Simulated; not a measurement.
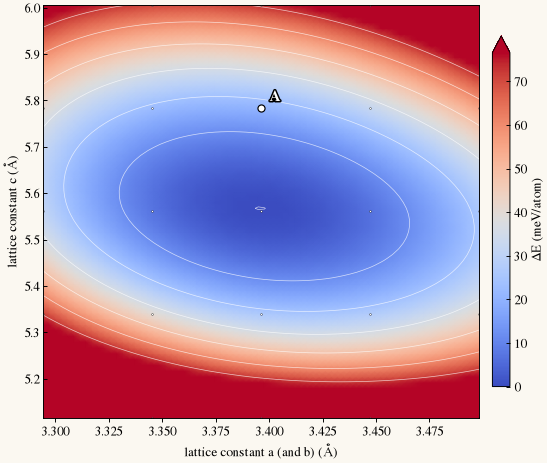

InGaN2 (P3m1, No. 156; 4 atoms in the cell). The energy is mapped over the lattice constants a and c of the conventional cell. First axis: lattice constant a (and b). Second axis: lattice constant c. Nothing is relaxed (fractional coordinates fixed). The scan uses a 5 × 5 grid. All energies are given in meV/atom relative to the lowest grid point. The band gap closes in part of the range. Computed with DFT PBE, scalar-relativistic, plane waves, PAW. Settings: cutoff 520 eV, k-mesh 12×12×6 in the order of the run's cell vectors, gaussian smearing 0.03 eV, no spin polarisation.

Drawn: a smooth colour map with a few white contour lines, dots at the grid points, one colour for all values above the top of the scale, the point A. Between grid points the surface is interpolated.

Q: Which way does the force act at A, and how strong is it?

A: A, at lattice constant a (and b) = 3.396 Å, lattice constant c = 5.784 Å, is not a stationary point. The computed force is 101 meV/atom for each Å towards smaller values of lattice constant a (and b) and 174 meV/atom for each Å towards smaller values of lattice constant c.

PAW datasets: the set soft_1.

Run time: the run behind this (4 atoms in its input) took 15 min on one thread of Arm Neoverse N1. Command: `dft run input.yaml --threads 1 --pin off --max-ram 2048MiB --backend cpu --events-out ev --progress --plain --runs-dir out`. The host was shared with other jobs. The program was a development build.
